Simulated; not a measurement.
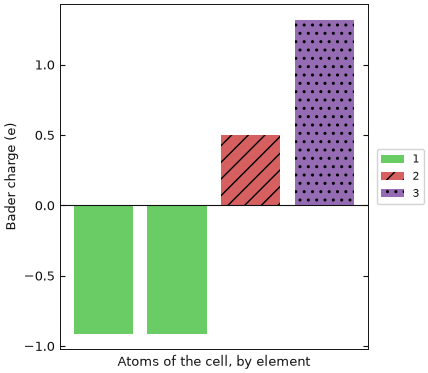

Bader charges of the atoms (positive: electrons lost).

The material is AgBiS₂, space group R-3m (No. 166), 4 atoms in the cell.

Computed with an electronic-structure code: DFT r2SCAN, scalar-relativistic, plane waves, PAW, no spin polarisation, 12×12×12 k mesh, 500 eV cutoff, Gaussian smearing of 0.02 eV.

Question: Which number is which element?

Answer: 1 is S; 2 is Ag; 3 is Bi. The Bader charges are Bi +1.32 e, Ag +0.50 e and S −0.91 e.

Spin-orbit coupling is left out, which matters for Bi.

Timing: the r2SCAN single point behind this (4 atoms in its input) took 4.1 min (wall time) on one thread of Arm Neoverse V1. The host was shared, and the program was a development build.
